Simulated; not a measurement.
Cell and atoms:

```yaml
crystal:
  lattice:
    - [2.94085, 0.00000, 0.00000]
    - [-1.47043, 2.54685, 0.00000]
    - [0.00000, 0.00000, 46.33781]
  atoms:
    - { symbol: Ti, position: [0.66667, 0.33333, 0.83333] }
    - { symbol: Ti, position: [0.00000, 0.00000, 0.78322] }
    - { symbol: Ti, position: [0.00000, 0.00000, 0.69102] }
    - { symbol: Ti, position: [0.33333, 0.66667, 0.97565] }
    - { symbol: Ti, position: [0.33333, 0.66667, 0.88345] }
    - { symbol: Al, position: [0.66667, 0.33333, 0.92967] }
    - { symbol: Al, position: [0.66667, 0.33333, 0.73699] }
    - { symbol: C, position: [0.00000, 0.00000, 0.86040] }
    - { symbol: C, position: [0.33333, 0.66667, 0.80626] }
    - { symbol: C, position: [0.00000, 0.00000, 0.00000] }
    - { symbol: Ti, position: [0.33333, 0.66667, 0.16667] }
    - { symbol: Ti, position: [0.66667, 0.33333, 0.11655] }
    - { symbol: Ti, position: [0.66667, 0.33333, 0.02435] }
    - { symbol: Ti, position: [0.00000, 0.00000, 0.30898] }
    - { symbol: Ti, position: [0.00000, 0.00000, 0.21678] }
    - { symbol: Al, position: [0.33333, 0.66667, 0.26301] }
    - { symbol: Al, position: [0.33333, 0.66667, 0.07033] }
    - { symbol: C, position: [0.66667, 0.33333, 0.19374] }
    - { symbol: C, position: [0.00000, 0.00000, 0.13960] }
    - { symbol: C, position: [0.66667, 0.33333, 0.33333] }
    - { symbol: Ti, position: [0.00000, 0.00000, 0.50000] }
    - { symbol: Ti, position: [0.33333, 0.66667, 0.44989] }
    - { symbol: Ti, position: [0.33333, 0.66667, 0.35769] }
    - { symbol: Ti, position: [0.66667, 0.33333, 0.64231] }
    - { symbol: Ti, position: [0.66667, 0.33333, 0.55011] }
    - { symbol: Al, position: [0.00000, 0.00000, 0.59634] }
    - { symbol: Al, position: [0.00000, 0.00000, 0.40366] }
    - { symbol: C, position: [0.33333, 0.66667, 0.52707] }
    - { symbol: C, position: [0.66667, 0.33333, 0.47293] }
    - { symbol: C, position: [0.33333, 0.66667, 0.66667] }
```

**Summarise the structure in words.**

Its composition is Ti5Al2C3. The structure has R-3m (No. 166) symmetry and a rhombohedral (trigonal R) lattice. With Z = 3, the cell contains 15 Ti, 6 Al, 9 C.

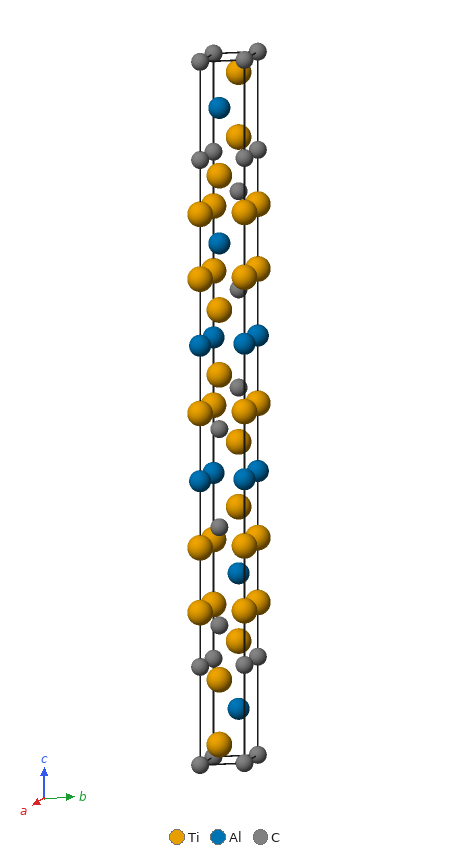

This spheres-only model is shown slightly off an axis. Atoms at the boundary of the conventional unit cell (the box) are drawn once for each face, edge or corner they touch. Colours: titanium orange, aluminium blue, carbon grey.

Provenance: a structure listed in the Materials Project. The cell was then strained or its atoms displaced on purpose. It was set up as input for a calculation with the program.

The r2SCAN fixed-volume relaxation behind this (10 atoms in its input) was stopped at its time limit after 2.9 min of wall time on 2 threads of Intel Xeon 6975P-C (Granite Rapids), with a peak memory of 1.4 GiB. The command was `dft run input.yaml --threads 2 --pin off --max-ram 5120MiB --backend cpu --events-out ev --progress --plain --runs-dir out`. The host was shared, and the program was a development build.
